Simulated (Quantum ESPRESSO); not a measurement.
**Run report: Hf, relaxation of cell and atoms**

Hf (2 atoms in the cell), computed with Kohn-Sham DFT of a periodic cell, PW91, spin-orbit coupling, PseudoDojo 0.4 FR PBE standard, no spin polarisation (Quantum ESPRESSO 7.5).

The structure derives from an entry of the Crystallography Open Database. The geometry was changed: volume scaled by 0.96.

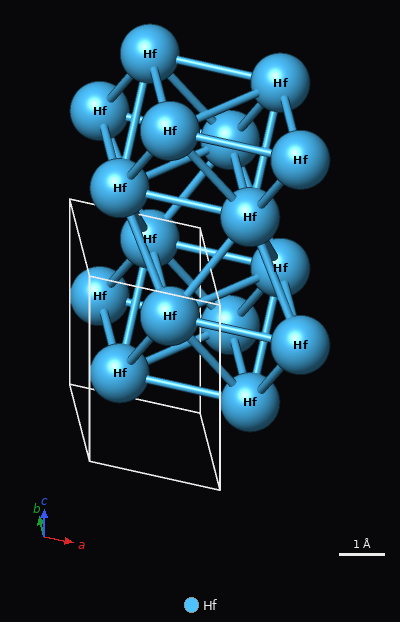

The structure (ball-and-stick view of the cell of the calculation, repeated 2 × 2 × 2, seen at an oblique angle).

Input
```python
import numpy as np
from ase.calculators.espresso import Espresso, EspressoProfile
from ase.io import read

atoms = read('POSCAR')

input_data = {
    'control': {'calculation': 'scf', 'prefix': 'pwscf', 'outdir': './tmp', 'tprnfor': True, 'tstress': True, 'disk_io': 'low'},
    'system': {'ecutwfc': 58.0, 'nbnd': 38, 'input_dft': 'pw91', 'occupations': 'smearing', 'smearing': 'gaussian', 'degauss': 0.00734986, 'noncolin': True, 'lspinorb': True},
    'electrons': {'conv_thr': 4e-10, 'electron_maxstep': 120, 'mixing_beta': 0.5},
}
pseudopotentials = {'Hf': 'Hf.upf'}
profile = EspressoProfile(command='pw.x', pseudo_dir='pseudo')
dft = Espresso(profile=profile, input_data=input_data, pseudopotentials=pseudopotentials, kpts=(6, 6, 3), koffset=(0, 0, 0))
atoms.calc = dft

from ase.optimize import LBFGS
from ase.filters import FrechetCellFilter
done = LBFGS(FrechetCellFilter(atoms), trajectory='opt.traj').run(fmax=0.02, steps=30)
print('converged', done)
print('cell (A)', np.round(atoms.cell.cellpar(), 5))
print(f'energy {atoms.get_potential_energy():.8f} eV')
print('forces (eV/A)')
print(np.round(atoms.get_forces(), 6))
print('stress (eV/A^3, Voigt)')
print(np.round(atoms.get_stress(), 8))
print(f'Fermi level {dft.get_fermi_level():.4f} eV')
```

File POSCAR
```
Hf
1.0
    3.1534960552      0.0000000000      0.0000000000
   -1.5767480276      2.7310076946      0.0000000000
    0.0000000000      0.0000000000      4.9894429718
Hf
2
Direct
    0.6666666667      0.3333333333      0.7500000000
    0.3333333333      0.6666666667      0.2500000000
```

Command:
```bash
OMP_NUM_THREADS=1 python run.py
```

Output
```
Step          Energy          fmax
LBFGS:    0    -3079.578099        0.841482
LBFGS:    1    -3079.598988        0.563417
LBFGS:    2    -3079.615129        0.035271
LBFGS:    3    -3079.615153        0.018530
converged True
cell (A) [  3.20142   3.20142   5.08089  90.       90.      120.     ]
energy -3079.61515259 eV
forces (eV/A)
[[-0.  0.  0.]
 [ 0. -0.  0.]]
stress (eV/A^3, Voigt)
[ 0.00048938  0.00048938 -0.00082175 -0.         -0.         -0.        ]
Fermi level 14.4970 eV
```

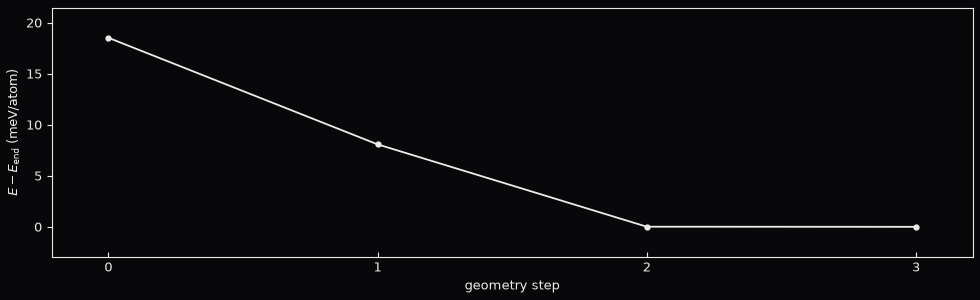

Progress of the relaxation, step by step (steps are counted from 0).

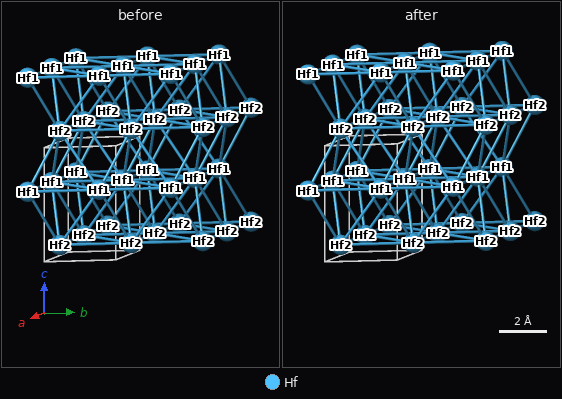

Before (left) and after (right) the relaxation, at one scale (ball-and-stick view of the cell of the calculation, repeated 3 × 3 × 2, seen slightly off an axis). No atom moves by more than 0.005 Å relative to the cell. The volume changes by +5.0 %, with a = b 3.153 → 3.201 Å (+1.5 %), c 4.989 → 5.081 Å (+1.8 %). Among the contacts that change: Hf1–Hf2 3.088 → 3.142 Å, Hf1–Hf1 3.153 → 3.201 Å. The space group stays P6_3/mmc (No. 194). The energy falls by 18.5 meV per atom in 3 geometry steps. All forces vanish by symmetry, so only the cell relaxes. (Atoms are counted from 1 in the order of the input.)

Key numbers

- outcome: converged
- space group (tolerance 0.01 Å): P6₃/mmc (194)
- electrons treated: 24
- free energy: −3079.6154 eV
- Fermi energy: 14.497 eV
- gap on the k-point mesh: none (metallic)
- pressure: −0.01 GPa
- final volume: 45.10 Å³
- largest force (length of the vector) at the end: under 0.001 eV/Å
- final cell: a = 3.201 Å, b = 3.201 Å, c = 5.081 Å, α = 90.00°, β = 90.00°, γ = 120.00°
- hardware: 1 thread of AMD EPYC (Zen 3), 192 GiB of memory available, shared host
- wall time: 3.1 min
- peak memory: 0.12 GiB

Remarks

Also noted for this run: potentials made for another functional. Points of doubt noted for this run: coarse mesh; potentials made for another functional.
